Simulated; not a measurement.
```
CELL_PARAMETERS angstrom
-4.74411 -4.74411 0.00000
-2.37206 -2.37206 8.19624
-9.48823 4.74411 0.00000
ATOMIC_POSITIONS crystal
Yb 0.83333 0.00000 0.83333
Yb 0.50000 0.00000 0.50000
Yb 0.16667 0.00000 0.16667
Yb 0.00000 0.00000 0.50000
Yb 0.66667 0.00000 0.16667
Yb 0.33333 0.00000 0.83333
Yb 0.83270 0.66794 0.66667
Yb 0.49936 0.66794 0.33333
Yb 0.16603 0.66794 0.00000
Yb 0.50064 0.33206 0.66667
Yb 0.16730 0.33206 0.33333
Yb 0.83397 0.33206 0.00000
Sb 0.02808 0.27716 0.66667
Sb 0.69475 0.27716 0.33333
Sb 0.36142 0.27716 0.00000
Sb 0.30525 0.72284 0.66667
Sb 0.97192 0.72284 0.33333
Sb 0.63858 0.72284 0.00000
O 0.66667 0.00000 0.66667
O 0.33333 0.00000 0.33333
O 0.00000 0.00000 0.00000
```

Space group I4/mmm; a cell that goes back to a database of computed crystals (as listed there, or changed since), not necessarily the ambient phase; computed without spin polarisation; Hubbard U of 6 eV on Yb f only.

These are results of DFT PBE+U, scalar-relativistic, plane waves, PAW, not measurements.

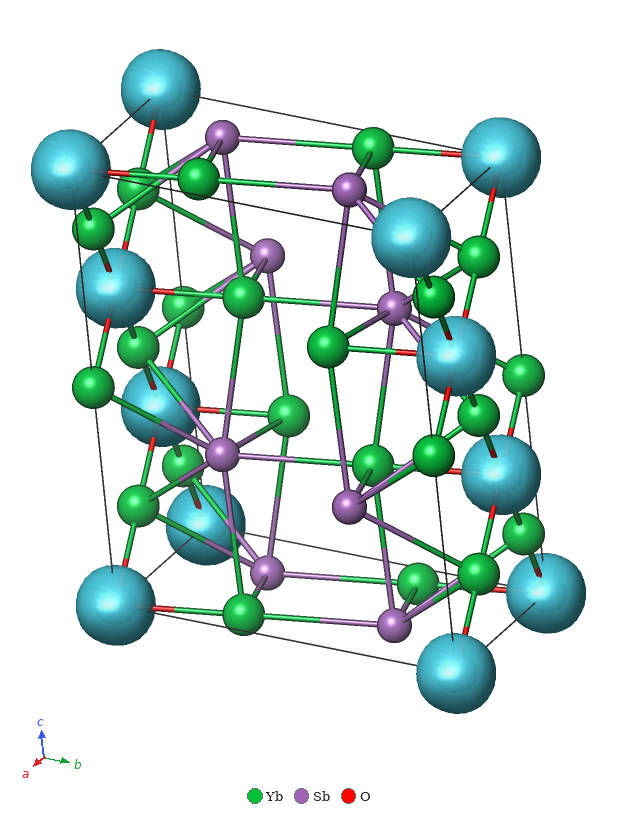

Yb4Sb2O. Isosurface of the ELF at 0.75 (cyan), seen slightly off an axis. Only the valence region is drawn (cores and ρ < 0.01 e/Å³ removed). Sticks mark near contacts.

What do the ELF domains correspond to?

Answer. At this value the surface marks out three regions wrapped around O (the valence shell of each), counted in one cell of 21 atoms. Any copies at cell faces, edges or corners count once. Along the contacts the grid gives the following. Yb–O (2.37 Å): the ELF peaks at about 0.85 in the valence shell of O, 0.6 Å from its nucleus, and drops to about 0.10 between the two atoms: no shared electron pair shows on this line. Yb–Sb (3.20 Å): the ELF peaks at about 0.70 in the valence shell of Sb, 1.4 Å from its nucleus, and drops to about 0.10 between the two atoms.

The PBE+U single point behind this (21 atoms in its input) needed 62 s (wall time) on 8 threads of Arm Neoverse V2, with a peak memory of 6.4 GiB. Command: `dft run input.yaml --threads 8 --pin off --max-ram 14336MiB --backend cpu --events-out ev --progress --plain --runs-dir out`. The host was shared with other jobs. The program was a development build.
